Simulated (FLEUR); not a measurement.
**Fe: 5 runs along one coordinate**

System: Fe (Im-3m, 1 atom in the cell).
Method: Kohn-Sham DFT of a periodic cell, LDA, all-electron, spin-polarised (FLEUR MaX-R8.1 (later development tree)).

The 5 runs differ only in the geometry, by an even scaling of the cell at fixed fractional positions. The structure derives from an entry of the Crystallography Open Database.

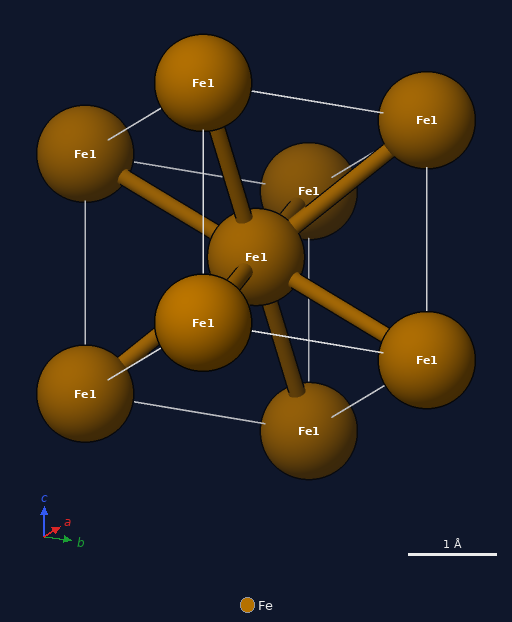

Figure 1. The structure of run 3 (ball-and-stick view of the cell 2 times as large as that of the calculation, set on its symmetry axes, seen at an oblique angle; atoms are numbered from 1 in the order of the input).

## Input of run 3
```
<?xml version="1.0" encoding="UTF-8" standalone="no"?>
<fleurInput fleurInputVersion="0.39">
   <comment>
      Fe                                                                                                  
   </comment>
   <calculationSetup>
      <cutoffs Kmax="4.58" Gmax="14.2" GmaxXC="14.2" numbands="0"/>
      <scfLoop itmax="60" minDistance="0.00001" maxIterBroyd="15" imix="Anderson" alpha="0.05" precondParam="0.0" spinf="2.0" sdNocoIR="T"/>
      <coreElectrons ctail="T" frcor="F" kcrel="0" coretail_lmax="0"/>
      <xcFunctional name="vwn" relativisticCorrections="F"/>
      <magnetism jspins="2"/>
      <soc l_soc="F" theta="0.0" phi="0.0" spav="F"/>
      <expertModes spex="0" secvar="F"/>
      <geometryOptimization l_f="F" forcealpha="1.0" forcemix="BFGS" epsdisp="0.00001" epsforce="0.00001"/>
      <ldaU l_linMix="F" mixParam="0.05" spinf="1.0"/>
   </calculationSetup>
   <cell>
      <bzIntegration valenceElectrons="16.0" mode="hist" fermiSmearingEnergy="0.00183747">
         <kPointListSelection listName="default-1"/>
         <!-- k-points included here -->
         <xi:include xmlns:xi="http://www.w3.org/2001/XInclude" href="kpts.xml"> </xi:include>
      </bzIntegration>
      <!-- symmetry operations included here -->
      <xi:include xmlns:xi="http://www.w3.org/2001/XInclude" href="sym.xml"> </xi:include>
      <bulkLattice scale="1.0000000000">
         <bravaisMatrix>
            <row-1>   -2.7268747977977998     2.7268747977977998     2.7268747977977998</row-1>
            <row-2>    2.7268747977977998    -2.7268747977977998     2.7268747977977998</row-2>
            <row-3>    2.7268747977977998     2.7268747977977998    -2.7268747977977998</row-3>
         </bravaisMatrix>
      </bulkLattice>
   </cell>
   <atomSpecies>
      <species name="Iron (Fe) 3.000" element="Fe" atomicNumber="26">
         <mtSphere radius="2.14" gridPoints="725" logIncrement="0.017"/>
         <atomicCutoffs lmax="9" lnonsphr="7"/>
         <electronConfig flipSpins="F">
            <coreConfig>(1s1/2) (2s1/2) (2p1/2) (2p3/2)</coreConfig>
            <valenceConfig>(3s1/2) (3p1/2) (3p3/2) (4s1/2) (3d3/2) (3d5/2)</valenceConfig>
            <stateOccupation state="(3d3/2)" spinUp="1.5" spinDown="0.9"/>
            <stateOccupation state="(3d5/2)" spinUp="3.0" spinDown="0.6"/>
         </electronConfig>
         <energyParameters s="4" p="4" d="3" f="4"/>
         <lo type="SCLO" l="0" n="3" eDeriv="0"/>
         <lo type="SCLO" l="1" n="3" eDeriv="0"/>
         <lo type="SCLO" l="1" n="3" eDeriv="1"/>
         <lo type="SCLO" l="2" n="3" eDeriv="2"/>
         <lo type="SCLO" l="3" n="4" eDeriv="2"/>
      </species>
   </atomSpecies>
   <atomGroups>
      <atomGroup species="Iron (Fe) 3.000">
         <relPos label="                   1">.0000000000 .0000000000 .0000000000</relPos>
         <force calculate="T" relaxXYZ="TTT"/>
      </atomGroup>
   </atomGroups>
   <output dos="F" band="F" slice="F">
      <checks vchk="F" cdinf="F"/>
      <bandDOS minEnergy="-.5*Htr" maxEnergy="0.5*Htr" sigma="0.015" storeEVData="T"/>
      <vacuumDOS vacdos="F" integ="F" star="F" nstars="0" locx1="0.0" locy1="0.0" locx2="0.0" locy2="0.0" nstm="0" tworkf="0.0"/>
      <unfoldingBand unfoldBand="F" supercellX="1" supercellY="1" supercellZ="1"/>
      <plotting iplot="0" polar="F">
         <plot TwoD="T" vec1="  1.0  0.0  0.0" vec2="  0.0  1.0  0.0" vec3="  0.0  0.0  1.0" zero="  0.0  0.0  0.0" file="plot"/>
      </plotting>
      <chargeDensitySlicing numkpt="0" minEigenval="0.0" maxEigenval="0.0" nnne="0" pallst="F"/>
      <specialOutput eonly="F"/>
      <moessbauerParams electricFieldGradient="T" isomerShift="T" coreHyperfine="T" valenceHyperfine="T"/>
      <magneticCircularDichroism mcd="F" energyLo="-10.0" energyUp="0.0"/>
   </output>
  <!-- We include the file relax.xml here to enable relaxations (see documentation) -->
  <xi:include xmlns:xi="http://www.w3.org/2001/XInclude" href="relax.xml"> <xi:fallback/> </xi:include>
</fleurInput>
```

Command:
```bash
inpgen -f crystal.txt -profile fastHighL; fleur_MPI
```

Lattice vectors (Å) and fractional positions of run 3:
```
  -1.443000    1.443000    1.443000
   1.443000   -1.443000    1.443000
   1.443000    1.443000   -1.443000
Fe  0.000000  0.000000  0.000000
```

Run 4 has the same physical settings and fractional positions; its lattice vectors (Å) are:
```
  -1.461989    1.461989    1.461989
   1.461989   -1.461989    1.461989
   1.461989    1.461989   -1.461989
```

## Results, with one run withheld

| run | volume per atom (Å³) | free energy per atom, from the lowest run given (meV) |
| --- | --- | --- |
| 1 | 11.298 | 0.00 |
| 2 | 11.538 | 29.29 |
| 3 | 12.019 | 100.56 |
| 4 | 12.499 | ? |
| 5 | 12.740 | 227.30 |

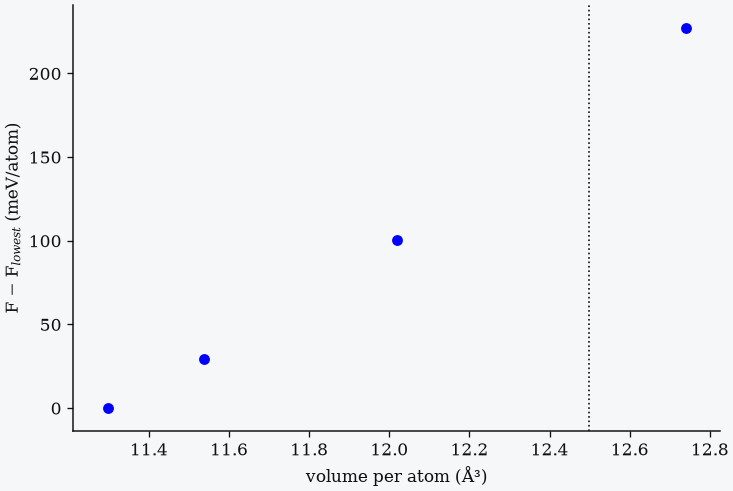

Figure 2. Free energy per atom of the runs given; the dotted line marks run 4.

Estimate the energy of run 4 from the others.

A quadratic polynomial in V^(−2/3) (the Birch–Murnaghan form), fitted to the 4 runs given, misses them by at most 0.40 meV per atom. With x = V^(−2/3) − 0.19209 Å⁻², it reads F = 78.273 − 14158 x + 3.2502e+05 x² (meV per atom). At run 4 it gives 182.50 meV per atom, and the run itself gives 183.39. The fit has no minimum inside this range.

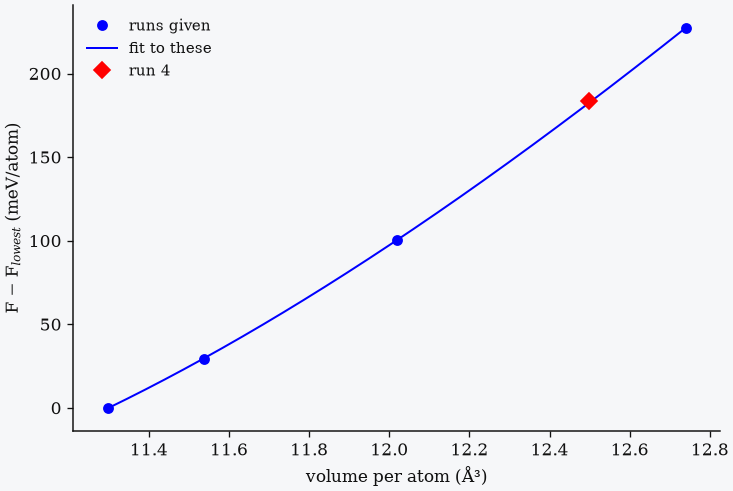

Figure 3. The fit and the withheld run.

## Output (run 4)
```
Welcome to FLEUR        (www.flapw.de)
      MaX-Release 8.1          (www.max-centre.eu)

 ========== k-point set info ==========
 Selected k-point list: default-1
 k-point list type: mesh
 13 x 13 x 13
 Number of k points: 84

 ------------Calculation Setup---------------------------
 Number of MPI-tasks      :            1
 Number of PE/node        :            1
 Number of OMP-threads    :            1
 Most efficient MPI parallelization for:
           1           2           3           4           6           7          12          14          21          28          42          84
 Additional eigenvalue parallelization possible
 Number of basis functions:          179
 Approximate size of matrices (H+S) per k-point:         0.000 GB
 --------------------------------------------------------

 Iteration:     1   Distance:      10.22784622 me/bohr^3

 Iteration:     2   Distance:       9.52630526 me/bohr^3

 Iteration:     3   Distance:       6.19842319 me/bohr^3

 Iteration:     4   Distance:       2.78513917 me/bohr^3

 Iteration:     5   Distance:       2.93855345 me/bohr^3

 Iteration:     6   Distance:       4.49878265 me/bohr^3

 Iteration:     7   Distance:       2.21850875 me/bohr^3

 Iteration:     8   Distance:       1.37308283 me/bohr^3

 Iteration:     9   Distance:       0.20707475 me/bohr^3

 Iteration:    10   Distance:       0.49386781 me/bohr^3

 Iteration:    11   Distance:       0.02723656 me/bohr^3

 Iteration:    12   Distance:       0.02665270 me/bohr^3

 Iteration:    13   Distance:       0.00677103 me/bohr^3

 Iteration:    14   Distance:       0.00068341 me/bohr^3

 Iteration:    15   Distance:       0.00034483 me/bohr^3

 Iteration:    16   Distance:       0.00034041 me/bohr^3

 Iteration:    17   Distance:       0.00023310 me/bohr^3

 Iteration:    18   Distance:       0.00003726 me/bohr^3

 Iteration:    19   Distance:       0.00000407 me/bohr^3

 ********************************************************************
 Run finished successfully
 Stop message:
   all done
 ********************************************************************
```

Cost: 5 timed runs behind this (LDA equation of state) took 24 to 27 s of wall time each (median 26 s), on one thread of Arm Neoverse V1. The hosts were shared with other jobs, which can slow a run.
